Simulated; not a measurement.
# BaLiF3 (Pm-3m): notebook

The runs below take BaLiF3 through relaxation of cell and atoms, with PBEsol, PBEsol+D3(BJ), PBEsol+D3(BJ)-ATM, PBEsol+D4.

All numbers are computed with an electronic-structure code; they aren't measurements. Logs are shortened: lines on timing, memory, paths and dates and some standing lists are left out, and cuts for length are marked.

### Step 1. The structure

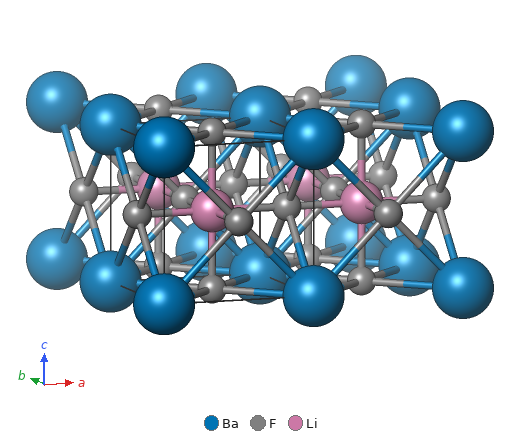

The structure, seen slightly off an axis (barium blue, fluorine grey, lithium pink).

The cell comes from a database or a generator and needn't be the stable form of this composition.

### Step 2. Relaxation of cell and atoms, PBEsol

The input, input.yaml:

```yaml
crystal:
  lattice:
    - [3.98858164, 0.0, 0.0]
    - [0.0, 3.98858164, 0.0]
    - [0.0, 0.0, 3.98858164]
  atoms:
    - { symbol: Ba, position: [0.0, 0.0, 0.0] }
    - { symbol: F, position: [0.5, 0.0, 0.5] }
    - { symbol: F, position: [0.5, 0.5, 0.0] }
    - { symbol: F, position: [0.0, 0.5, 0.5] }
    - { symbol: Li, position: [0.5, 0.5, 0.5] }
hamiltonian:
  xc: pbesol
  pseudopotentials: { kind: paw }
kpoints:
  mp_grid: { grid: [7, 7, 7] }
scf:
  occupations: { method: fermi_dirac, width: 0.05 }
output:
  forces: true
  stress: true
  eigenvalues: true
relax:
  f_tol: 0.01
  max_steps: 40
  cell: { stress_tol: 0.05 }
```

Potentials or basis: built-in PAW.

Started as:

```console
dft run input.yaml --threads 2 --pin off --max-ram 5632MiB --backend cpu --events-out ev --progress --plain --runs-dir out
```

Standard output:

```text
Warning: RAYON_NUM_THREADS=2 ignored (pool sized by the plan → 2); use --threads N
Engine: dft, x86_64-unknown-linux-gnu
Pseudopotentials: kind: paw
Pseudopotential: Ba, paw, valence charge 10, recommended cutoff 420 eV (normal), Ba.paw
Pseudopotential: F, paw, valence charge 7, recommended cutoff 420 eV (normal), F.paw
Pseudopotential: Li, paw, valence charge 3, recommended cutoff 420 eV (normal), Li.paw
Functional definition: PBEsol
  exchange = pbesol_x
  correlation = pbesol_c
Crystal: 5 atoms, lattice volume = 63.453 Å³
Basis set: ecut = 420 eV, 1237 PW (Γ), exchange–correlation on 54×54×54 points (8 copies of the dense FFT grid, shifted against one another)
Bands: 22, of which v1, the nominal top of the filled ones, is band 17 counted from 1 (16 counted from 0)
Symmetry: 48 space group operations
Space group: Pm-3m (ITA 221), of the structure as read, at distance tolerance 4.0e-5 Å
k-points: 20 of 343
Non-local potential: Ba, projectors of the file, l = 0: 3, l = 1: 2, l = 2: 2, l = 3: 2
Non-local potential: F, projectors of the file, l = 0: 2, l = 1: 2, l = 2: 1
Non-local potential: Li, projectors of the file, l = 0: 3, l = 1: 2, l = 2: 1
PAW form: soft (Blöchl's): semilocal exchange-correlation on the pseudo side does not see the compensation charge
PAW frozen core: Ba, regenerated for the run's functional, and the local potential with it (the file was generated under x = pbe(κ = 0.804, μ = 0.2195149727645171), c = pbe(β = 0.06672455060314922))
PAW frozen core: F, regenerated for the run's functional, and the local potential with it (the file was generated under x = pbe(κ = 0.804, μ = 0.2195149727645171), c = pbe(β = 0.06672455060314922))
PAW one-centre angular grid: Ba, 194 points (default); XC on 64 Gauss nodes
PAW one-centre angular grid: F, 110 points (default); XC on 64 Gauss nodes
PAW one-centre angular grid: Li, 110 points (default); XC on 64 Gauss nodes
Initial density: superposition of atomic densities (neutral atoms: chi_scale 0, normalization atom), corrected by the library's trained network
Initial wavefunctions: pseudopotential atomic-orbital guess
Functional: x = pbesol(κ = 0.804, μ = 0.12345679012345678), c = pbesol(β = 0.046)
SCF iter   1: F=—  HF=-8476.186905 eV  |F-HF|=—  |Δ(HF+E_count)|=         —  Δρ=1.45e-2  dr2=8.40e-2  ethr=1.77e-3  ⟨swp⟩=9.2  Hψ=2728  notcnv=0
preconditioner: auto → Resta (q_TF=auto, 2.459 Å⁻¹)  ε∞=3.5  [insulator: Δε(μ)=6.358 eV  Ē_g=16.649 eV  σ=0.050 eV  W_gap=1.00  n_scr=18 (ndim 8)  ℏωp=26.4 eV  f_vac=0.000  D(μ)=0.00/eV (n_scr^D=0)  ε∞_Penn≈3.5]
SCF iter   2: F=—  HF=-8476.160004 eV  |F-HF|=—  |Δ(HF+E_count)|=   2.69e-2  Δρ=2.40e-3  dr2=1.26e-3  ethr=2.47e-4  ⟨swp⟩=2.5  Hψ=970  notcnv=0  defer=19
SCF iter   3: F=—  HF=-8476.159884 eV  |F-HF|=—  |Δ(HF+E_count)|=   1.20e-4  Δρ=9.87e-4  dr2=4.10e-4  ethr=3.70e-6  ⟨swp⟩=2.0  Hψ=760  notcnv=0  defer=19
SCF iter   4: F=—  HF=-8476.159954 eV  |F-HF|=—  |Δ(HF+E_count)|=   7.03e-5  Δρ=2.39e-4  dr2=2.11e-5  ethr=1.21e-6  ⟨swp⟩=3.0  Hψ=736  notcnv=0  defer=19
SCF iter   5: F=—  HF=-8476.160522 eV  |F-HF|=—  |Δ(HF+E_count)|=   5.67e-4  Δρ=2.93e-5  dr2=4.79e-7  ethr=6.22e-8  ⟨swp⟩=2.0  Hψ=749  notcnv=0  defer=19
[... 49 lines left out ...]
basis re-selected at this cell: Δ(F+E_penalty+E_count) = +6.095e-4 eV, ΔP = -0.010 GPa vs the last step (what re-selecting the basis moved, of the pressure what is left beyond the Pulay correction that the steps carried, after the strain that the cell walked since its last selection, with what the two solves' SCF thresholds leave and, on support functions, any second-order correction that the steps lacked; it is no measure of the basis error at this ecutwfc). This SCF's stress stands 9.47e-3 GPa from its target on what of the cell is left free (relax.cell.stress_tol is 5.00e-2 GPa) and its largest allowed force component is 1.33e-29 eV/Å (relax.f_tol is 1.00e-2 eV/Å): within both
SCF converged after 6 iterations
Free energy (F): -8476.168479 eV
Harris-Foulkes:  -8476.168479 eV  (|F-HF|=1.82e-12)
Internal energy: -8476.168479 eV  (E = F + TS)
E sigma→0 (E₀):  -8476.168479 eV
Fermi energy:    8.428790 eV
--- Per-component energies (eV) ---
  E_band       = -141.754009
  E_kinetic    = 813.311189
  E_local      = -1885.517211  (includes V_loc(G=0)·N_el)
  E_nonlocal   = 246.488542
  E_hartree    = 694.127086
  E_xc         = -416.867250
  E_vxc        = -458.234661  (∫ρ·V_xc dr)
  E_paw        = -5740.969094  (= ΣΔE_a)
  E_vpaw       = -246.062179  (= ΣTr[D̂ρ^β])
  E_aug_tail   = 0.006166  (compensation charges beyond the density's cutoff)
  E_ewald      = -2187.026669
  E_core_change = 0.278761  (= ΣΔE_core)
  E_smearing   = -0.000000  (= −TS)
  E_closure    = 0.000000  (closes the sum)
  Σ components = -8476.168479   (vs F -8476.168479, Δ=0.00e0)
--- Forces (eV/Å), atoms counted from 1 ---
  atom   1  Ba     0.00000000    -0.00000000    -0.00000000
  atom   2  F     -0.00000000    -0.00000000    -0.00000000
  atom   3  F     -0.00000000     0.00000000     0.00000000
  atom   4  F      0.00000000    -0.00000000    -0.00000000
  atom   5  Li     0.00000000     0.00000000     0.00000000
  max |Σ_I F_I| component: 1.25e-29 eV/Å
--- Stress (GPa, compression-positive) ---
       -0.009466       0.000000       0.000000
        0.000000      -0.009466      -0.000000
        0.000000      -0.000000      -0.009466
  P = ⅓ Tr σ = -0.0095 GPa (-0.095 kbar)
--- Band table (eV; the first three rows and the last of 20) ---
  k-point 0: bands = ["-34.9819", "-18.3602", "-14.4837", "-14.1228", "-14.1228", "-3.3352", "-3.3352", "-3.3352", "3.1120", "3.1120", "3.1120", "4.1482", "4.1482", "4.1482", "5.0482", "5.0482", "5.0482", "11.6649", "11.6649", "13.2629", "15.0144", "15.0144"]
  k-point 1: bands = ["-34.9816", "-18.3275", "-14.5080", "-14.1629", "-14.1203", "-3.3223", "-3.2949", "-3.2949", "3.0751", "3.0751", "3.1510", "4.0510", "4.1050", "4.1050", "4.8545", "4.9824", "4.9824", "11.9266", "12.0383", "13.7031", "15.0855", "15.2019"]
  k-point 2: bands = ["-34.9809", "-18.2510", "-14.5807", "-14.2375", "-14.1145", "-3.2944", "-3.2008", "-3.2008", "2.9386", "2.9386", "3.2764", "3.8478", "4.0948", "4.0948", "4.4268", "4.8083", "4.8083", "12.5415", "12.8778", "14.9698", "15.2639", "15.6101"]
  k-point 19: bands = ["-34.9771", "-17.9886", "-14.4174", "-14.3768", "-14.3768", "-3.9406", "-3.9406", "-3.8703", "2.3706", "3.9316", "4.0692", "4.0692", "4.7045", "4.7045", "4.8336", "4.8427", "4.8427", "13.3573", "13.3651", "13.3651", "16.4909", "16.4909"]
--- Relaxed structure (3 steps of the walk, 3 accepted, 2 SCFs on fresh bases) ---
  F+E_penalty+E_count = -8476.16847926 eV   max|allowed force component| = 1.327e-29 eV/Å   (the final SCF, on the basis selected at the relaxed cell)
  cell:  # Å, volume = 62.0338 Å³
    - [3.9586103365158865, 3.851859888774472e-34, -3.209883240645393e-35]
    - [3.851859888774472e-34, 3.9586103365158865, 0.0]
    - [-3.209883240645393e-35, 0.0, 3.9586103365158865]
  atoms:
    - { symbol: Ba, position: [3.8980954508992696e-36, -3.6466054220229133e-37, -3.017880349247849e-37] }
    - { symbol: F, position: [0.5, 1.3957696615269927e-36, 0.5] }
    - { symbol: F, position: [0.5, 0.5, 7.54470087362291e-38] }
    - { symbol: F, position: [-1.2574501447724416e-37, 0.5, 0.5] }
    - { symbol: Li, position: [0.5, 0.5, 0.5] }
```

Run time: 4.6 s. Hardware: 2 threads of Intel Xeon Platinum 8488C (Sapphire Rapids), shared host; peak memory 0.42 GiB.

Results:

| Property | Result |
| --- | --- |
| Free energy | -8476.1685 eV |
| Relaxed volume | 12.41 Å³/atom |
| Relaxed cell | a = 3.959 Å, b = 3.959 Å, c = 3.959 Å, α = 90.00°, β = 90.00°, γ = 90.00° |
| Space group after relaxing (to 0.05 Å) | Pm-3m (No. 221) |
| Energy gained by relaxing | 1.6 meV/atom |
| Ionic steps | 5 |
| Pressure after relaxing | 0.0 GPa |
| Band gap on the k mesh | 6.62 eV, direct |

The path:
| step | energy change (eV) | largest force (eV/Å) | volume (Å³) |
| --- | --- | --- | --- |
| 1 | 0.0000 | 0.0000 | 63.45 |
| 2 | -0.0120 | 0.0000 | 62.17 |
| 3 | -0.0080 | 0.0000 | 62.17 |
| 4 | -0.0086 | 0.0000 | 62.03 |
| 5 | -0.0080 | 0.0000 | 62.03 |

Final structure:
```
CELL_PARAMETERS angstrom
3.95861 0.00000 0.00000
0.00000 3.95861 0.00000
0.00000 0.00000 3.95861
ATOMIC_POSITIONS crystal
Ba 0.00000 0.00000 0.00000
F 0.50000 0.00000 0.50000
F 0.50000 0.50000 0.00000
F 0.00000 0.50000 0.50000
Li 0.50000 0.50000 0.50000
```

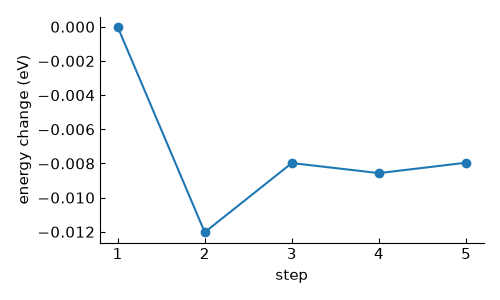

Energy along the run.

Caveat: odd divisions of the mesh miss points on the zone boundary, where band edges often lie, so the gap on the mesh can be too wide; the plane-wave basis is chosen anew once the cell has moved, so the energies of steps on either side of that aren't comparable; the pressure holds a Pulay correction of +0.6 GPa for the finite cutoff; spin-orbit coupling is left out, which moves the levels of the heavy elements; the PAW data sets come from PBE, with cores solved anew for the run's functional, which leaves a small shift of forces and pressure. A k mesh can miss the band edges.

### Step 3. Relaxation of cell and atoms, PBEsol+D3(BJ)

input.yaml: that of step 2 with these lines changed.

```diff
@@ -14,2 +14,3 @@
   pseudopotentials: { kind: paw }
+  dispersion: d3bj
 kpoints:
```

Potentials or basis: built-in PAW.

Started as:

```console
dft run input.yaml --threads 2 --pin off --max-ram 5632MiB --backend cpu --events-out ev --progress --plain --runs-dir out
```

Wall time 5.4 s (2 threads of Intel Xeon Platinum 8488C (Sapphire Rapids), shared host); peak memory 0.42 GiB.

It converged, with:

```
Free energy                            : -8477.0313 eV
Relaxed volume                         : 12.05 Å³/atom
Relaxed cell                           : a = 3.921 Å, b = 3.921 Å, c = 3.921 Å, α = 90.00°, β = 90.00°, γ = 90.00°
Space group after relaxing (to 0.05 Å) : Pm-3m (No. 221)
Energy gained by relaxing              : 8.1 meV/atom
Ionic steps                            : 6
Pressure after relaxing                : 0.0 GPa
Band gap on the k mesh                 : 6.65 eV, direct
```

Step by step:
```
step  energy change (eV)  largest force (eV/Å)  volume (Å³)
   1              0.0000                0.0000        63.45
   2             -0.0489                0.0000        60.53
   3             -0.0491                0.0000        60.48
   4             -0.0405                0.0000        60.48
   5             -0.0416                0.0000        60.27
   6             -0.0406                0.0000        60.27
```

Final structure:
```
Ba F Li
1.0
     3.92069    0.00000    0.00000
     0.00000    3.92069    0.00000
     0.00000    0.00000    3.92069
Ba F Li
1 3 1
Direct
  0.00000 0.00000 0.00000
  0.50000 0.00000 0.50000
  0.50000 0.50000 0.00000
  0.00000 0.50000 0.50000
  0.50000 0.50000 0.50000
```

Levels at points of the mesh, in eV from the valence-band top:
| k point | band 15 | band 16 | band 17 | band 18 | band 19 | band 20 |
| --- | --- | --- | --- | --- | --- | --- |
| (0.00, 0.00, 0.00) | 0.00 | 0.00 | 0.00 | 6.65 | 6.65 | 8.49 |

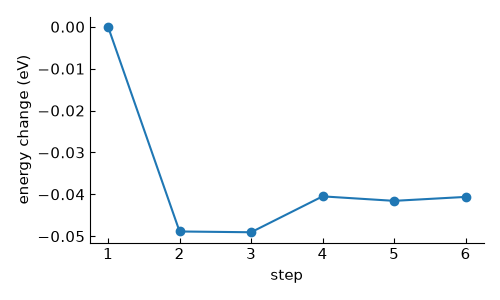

Energy along the run.

Caveat: odd divisions of the mesh miss points on the zone boundary, where band edges often lie, so the gap on the mesh can be too wide; the plane-wave basis is chosen anew once the cell has moved, so the energies of steps on either side of that aren't comparable; the pressure holds a Pulay correction of +0.7 GPa for the finite cutoff; spin-orbit coupling is left out, which moves the levels of the heavy elements; the PAW data sets come from PBE, with cores solved anew for the run's functional, which leaves a small shift of forces and pressure.

[end of part 1 of 2]
